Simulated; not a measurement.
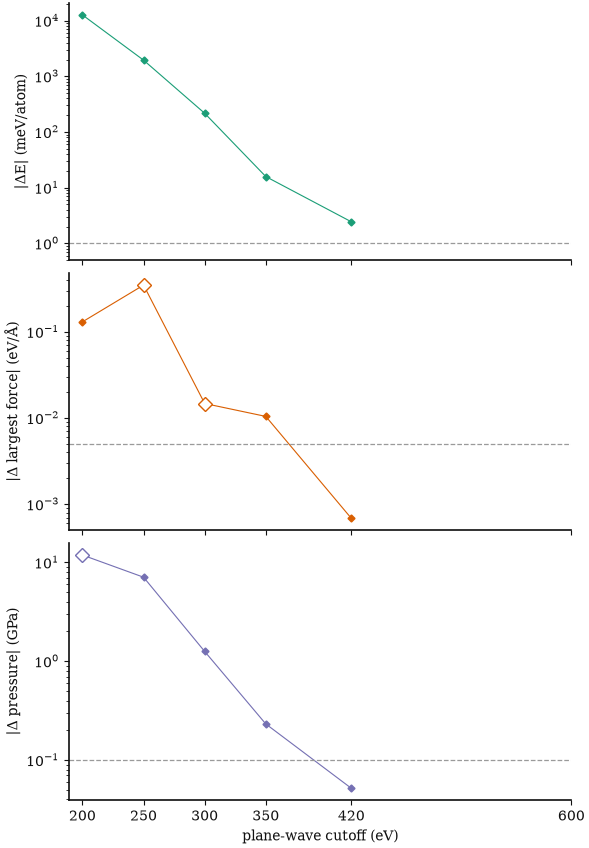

Convergence test: the plane-wave cutoff (density cutoff scaled with it) is varied and all else is held.
The run: Ni$_{3}$Sn (P1, 8 atoms in the cell), by the program, DFT PBE, scalar-relativistic, plane waves, PAW; 8×6×6 k-mesh, Gaussian smearing of 0.1 eV, no spin polarisation.
ΔE is the free energy less its value at the largest setting, 600 eV.
Dashed lines or grey bands mark the tolerance: 1 meV/atom, 0.005 eV/Å and 0.1 GPa.
On logarithmic panels, open markers lie below the reference value and filled ones above.
The pressure holds the program's Pulay correction for the finite basis; without it, low cutoffs would be much further off.
The atoms sit off their equilibrium sites.

From which setting is the free energy converged to 1 meV/atom?

The free energy at the last setting but one, 420 eV, is still more than 1 meV/atom from the largest setting's value, so the scan doesn't show it converged. It is off by 13000 meV/atom at 200 eV, 220 meV/atom at 300 eV and 2.4 meV/atom at 420 eV (always above it). The smaller bases give higher energies, which fall towards the limit as the basis grows.

And the largest force, to 0.005 eV/Å?

The largest force is within 0.005 eV/Å of the largest setting's value from 420 eV on. It is off by 0.13 eV/Å at 200 eV, 0.35 eV/Å at 250 eV, 0.015 eV/Å at 300 eV and 0.01 eV/Å at 350 eV.

And the pressure, to 0.1 GPa?

The pressure is within 0.1 GPa of the largest setting's value from 420 eV on. It is off by 12 GPa at 200 eV, 1.3 GPa at 300 eV and 0.23 GPa at 350 eV.

Time and hardware: 6 timed runs behind this (PBE single point; inputs of 8 atoms) took 31 s to 1.9 min of wall time each (median 45 s), on 2 threads of Intel Xeon at 2.7 GHz. Launch command: `dft run input.yaml --threads 2 --pin off --max-ram 5120MiB --backend cpu --events-out ev --progress --plain --runs-dir out`. The hosts were shared, so the times are rough. The program was a development build.
